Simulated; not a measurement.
**Energy of W along a shift of atoms along one path**

System: W (2 atoms in the cell).
Method: DFT LDA, scalar-relativistic, plane waves, PAW, PAW set soft_1, no spin polarisation.

The 6 runs differ only in the geometry, by a shift of atoms along one path in a fixed cell. The shift s is measured from run 4: W1 moves along the Cartesian direction (0.00, 1.00, 0.00), and W2 with it in fixed proportion. The structure derives from an entry of the Crystallography Open Database.

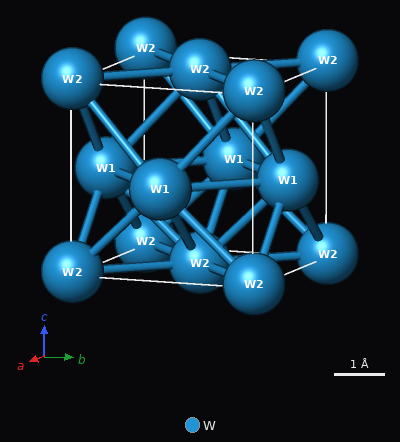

Figure 1. The structure of run 4 (ball-and-stick view of the cell 2 times as large as that of the calculation, set on its symmetry axes, seen slightly off an axis; atoms are numbered from 1 in the order of the input). An atom can appear more than once, as a periodic image.

### Input of run 4
```yaml
crystal:
  lattice:
    - [0.0, -1.9864787844, -1.9864787844]
    - [0.0, 1.9864787844, -1.9864787844]
    - [3.9729575688, 0.0, 0.0]
  atoms:
    - { symbol: W, position: [0.5203374938, 0.4796625062, 0.4828842874] }
    - { symbol: W, position: [-0.0203374938, 0.0203374938, 0.0171157126] }
basis:
  ecutwfc: 420
kpoints:
  mp_grid: { grid: [16, 16, 12] }
hamiltonian:
  xc: lda
  pseudopotentials: { kind: paw, paw: { folder: soft_1 } }
scf:
  occupations: { method: gaussian, width: 0.15 }
output:
  forces: true
  stress: true
  eigenvalues: true
```

Command:
```bash
dft run input.yaml --threads 2 --pin off --max-ram 4096MiB --backend cpu --events-out ev --progress --plain --runs-dir out
```

Lattice vectors (Å) and fractional positions of run 4:
```
   0.000000   -1.986479   -1.986479
   0.000000    1.986479   -1.986479
   3.972958    0.000000    0.000000
W   0.520337  0.479663  0.482884
W  -0.020337  0.020337  0.017116
```

Run 2 differs from it as follows:
```diff
-    - { symbol: W, position: [0.5203374938, 0.4796625062, 0.4828842874] }
-    - { symbol: W, position: [-0.0203374938, 0.0203374938, 0.0171157126] }
+    - { symbol: W, position: [0.5406749876, 0.4593250124, 0.4828842874] }
+    - { symbol: W, position: [-0.0406749876, 0.0406749876, 0.0171157126] }
```

### Results, with one run withheld

| run | shift s of W1 (Å) | free energy per atom, from the lowest run given (meV) | pressure (GPa) | force along the path (eV/Å) |
| --- | --- | --- | --- | --- |
| 1 | −0.1212 | 135.63 | 12.52 | 3.265 |
| 2 | −0.0808 | ? | ? | ? |
| 3 | −0.0404 | 42.05 | 6.12 | 1.532 |
| 4 | 0.0000 | 17.86 | 4.11 | 0.896 |
| 5 | 0.0404 | 4.47 | 2.92 | 0.442 |
| 6 | 0.0808 | 0.00 | 2.51 | 0.000 |

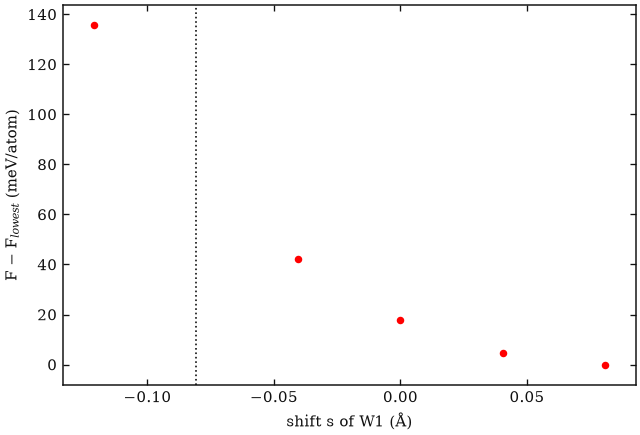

Figure 2. Free energy per atom of the runs given; the dotted line marks run 2.

Fit the runs given and predict run 2.

A cubic polynomial in the coordinate, fitted to the 5 runs given, misses them by at most 0.14 meV per atom. With x = s + 0.0081, it reads F = 21.62 − 510.66 x + 3617.7 x² − 6892.2 x³ (meV per atom). At run 2 it gives 80.51 meV per atom, and the run itself gives 80.37. The slope of the fit gives a force −dF/ds of 2.292 eV/Å along the path (summed over the atoms that move), and the printed forces give 2.276 eV/Å. The fit has no minimum inside this range.

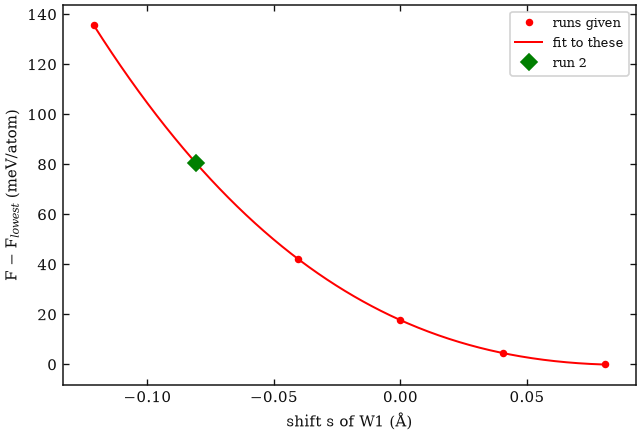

Figure 3. The fit and the withheld run.

### Output, shortened to warnings, some set-up lines, iterations and results (run 2)
```
Warning: [file] the record states the generating functional pbe (its physics header spells it `PBE`), which answers neither for hamiltonian.xc's functional nor for the lda family's — results may be inconsistent (PPs are generated against a specific XC)
Basis set: ecut = 420 eV, 633 PW (Γ)
Symmetry: 4 space group operations
k-points: 826 of 3072
Initial density: superposition of atomic densities (chi_scale 0.1, normalization cell)
[...]
SCF iter   1: F=—  HF=-20260.503339 eV  |F-HF|=—  |Δ(HF+E_count)|=         —  Δρ=5.91e-2  dr2=1.01e0  ethr=3.10e-3  ⟨swp⟩=4.9  Hψ=59351  notcnv=0
SCF iter   2: F=—  HF=-20260.235828 eV  |F-HF|=—  |Δ(HF+E_count)|=   2.68e-1  Δρ=3.53e-2  dr2=3.67e-1  ethr=3.10e-3  ⟨swp⟩=2.0  Hψ=24471  notcnv=0  defer=43
SCF iter   3: F=—  HF=-20260.091452 eV  |F-HF|=—  |Δ(HF+E_count)|=   1.44e-1  Δρ=2.26e-3  dr2=2.67e-3  ethr=1.31e-3  ⟨swp⟩=2.3  Hψ=24845  notcnv=0  defer=43
SCF iter   4: F=—  HF=-20260.091256 eV  |F-HF|=—  |Δ(HF+E_count)|=   1.96e-4  Δρ=1.26e-3  dr2=1.41e-3  ethr=9.54e-6  ⟨swp⟩=2.0  Hψ=23727  notcnv=0  defer=43
SCF iter   5: F=—  HF=-20260.090914 eV  |F-HF|=—  |Δ(HF+E_count)|=   3.42e-4  Δρ=5.20e-4  dr2=1.76e-4  ethr=5.04e-6  ⟨swp⟩=2.0  Hψ=19733  notcnv=0  defer=43
SCF iter   6: F=—  HF=-20260.090864 eV  |F-HF|=—  |Δ(HF+E_count)|=   5.01e-5  Δρ=1.51e-4  dr2=1.61e-5  ethr=6.29e-7  ⟨swp⟩=2.0  Hψ=19626  notcnv=0  defer=43
SCF iter   7: F=—  HF=-20260.090858 eV  |F-HF|=—  |Δ(HF+E_count)|=   6.48e-6  Δρ=2.17e-5  dr2=2.79e-7  ethr=5.76e-8  ⟨swp⟩=2.0  Hψ=20066  notcnv=0  defer=43
SCF iter   8: F=-20260.090858 eV  HF=-20260.090858 eV  |F-HF|=1.15e-9  |Δ(HF+E_count)|=   6.72e-8  Δρ=2.17e-6  dr2=1.65e-9  ethr=3.57e-10  ⟨swp⟩=5.2  Hψ=62761  notcnv=0
SCF 1 converged in 8 iterations: F = -20260.090858 eV  dr2 = 1.65e-9
SCF converged after 8 iterations
Free energy (F): -20260.090858 eV
Harris-Foulkes:  -20260.090858 eV  (|F-HF|=1.15e-9)
Internal energy: -20260.069344 eV  (E = F + TS)
E sigma→0 (E₀):  -20260.080101 eV
Entropy (-TS):   -0.021514 eV (-10.757 meV/atom)
Fermi energy:    21.926518 eV
--- Per-component energies (eV) ---
  E_band       = -167.045931
  E_kinetic    = 850.758529
  E_local      = -1121.171630  (includes V_loc(G=0)·N_el)
  E_nonlocal   = -38.270098
  E_hartree    = 471.510134
  E_xc         = -533.290111
  E_vxc        = -464.929051  (∫ρ·V_xc dr)
  E_paw        = -16650.009529  (= ΣΔE_a)
  E_vpaw       = -336.453833  (= ΣTr[D̂ρ^β])
  E_aug_tail   = 0.000296  (compensation charges beyond the density's cutoff)
  E_ewald      = -3240.163433
  E_core_change = 0.566499  (= ΣΔE_core)
  E_smearing   = -0.021514  (= −TS)
  E_closure    = 0.000000  (closes the sum)
  Σ components = -20260.090858   (vs F -20260.090858, Δ=0.00e0)
--- Forces (eV/Å), atoms counted from 1 ---
  atom   1  W      1.61990064     1.13789043     0.00000000
  atom   2  W     -1.61990064    -1.13789043     0.00000000
  max |Σ_I F_I| component: 0.00e0 eV/Å
--- Stress (GPa, compression-positive) ---
        8.813176      -4.129270       0.000000
       -4.129270       5.017346       0.000000
        0.000000       0.000000      13.053313
  P = ⅓ Tr σ = 8.9613 GPa (89.613 kbar)
```

Warnings of the run: the PAW datasets were made with another functional. Spin–orbit coupling is left out, which matters for W.

Run times: 6 timed runs behind this (LDA single point; inputs of 2 atoms) needed 5.5 to 16 s of wall time each (median 14 s), on 2 threads of Arm Neoverse V1. The hosts were shared, so the times are rough. The program was a development build.
